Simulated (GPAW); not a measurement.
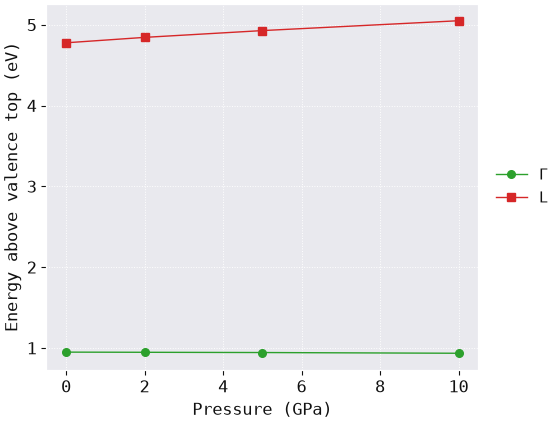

Lowest conduction level at each named k point, counted from the valence-band top at Γ.

System: fluorite-type HgF₂, space group Fm-3m, 3 atoms in the primitive cell. Cell and atoms are relaxed at each pressure; at 0 GPa, cubic a = 5.523 Å. GPAW; PBEsol, PAW data sets generated in the run's folder for this functional, no spin polarisation, no spin-orbit coupling, 8×8×8 k mesh, 800 eV cutoff, Fermi-Dirac smearing of 0.05 eV.

> How does each level move from 0 GPa to 10 GPa?

Γ stays within 0.01 eV and L rises by 0.27 eV.

> What are the pressure coefficients?

Straight lines through the points have slopes of −1 at Γ and +27 at L (meV per GPa).

> Which of these conduction levels is lowest, and does that change?

The lowest is the one at Γ, over the whole range, so among these points the gap stays direct.

The values:
| pressure | Γ (eV) | L (eV) | volume (Å³/atom) |
| --- | --- | --- | --- |
| 0 GPa | 0.95 | 4.78 | 14.04 |
| 2 GPa | 0.95 | 4.84 | 13.78 |
| 5 GPa | 0.94 | 4.93 | 13.47 |
| 10 GPa | 0.93 | 5.05 | 13.02 |

Later steps reuse the first step's grids. Spin-orbit coupling is left out, which matters for Hg. LDA, GGA and most meta-GGA functionals understate gaps.

Time and hardware: 4 timed runs behind this (PBEsol cell relaxation; inputs of 3 atoms) took 75 s to 1.7 min of wall time each, on one thread of Arm Neoverse V2. The hosts were shared, so the times are rough.
